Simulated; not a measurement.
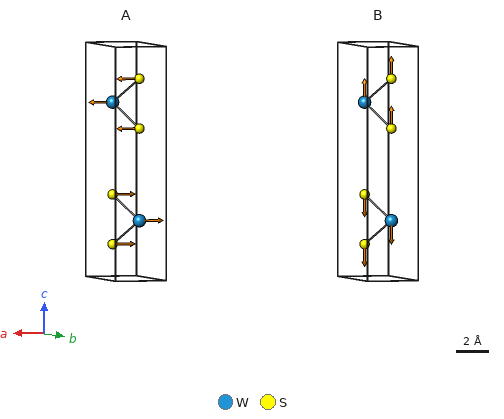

Modes of crystalline WS2, space group P6₃/mmc (No. 194), at the zone centre (one member of each degenerate set). The orange arrows give the relative displacements of the atoms. The picture is a ball-and-stick view of the cell of the calculation, seen from a free direction.

Computed with DFT PBE, scalar-relativistic, plane waves, PAW.

Frequencies are those without the non-analytic (LO–TO) term.

> Which are infrared-active and which Raman-active?

A is E₂g, Raman-active by symmetry (4 cm⁻¹). B is B₁g, silent by symmetry (neither infrared- nor Raman-active) (8 cm⁻¹). The crystal has a centre of inversion, so no mode is both.

Limits of the set-up: without a dispersion correction the spacing of layers or molecules that only dispersion holds together is unreliable.

Timing: a run of the PBE phonon calculation behind this needed 1.8 min of wall time on 2 threads of Intel Xeon at 2.5 GHz (Skylake/Cascade Lake), with a peak memory of 0.77 GiB. The host was shared, so the time is rough. The program was a development build.
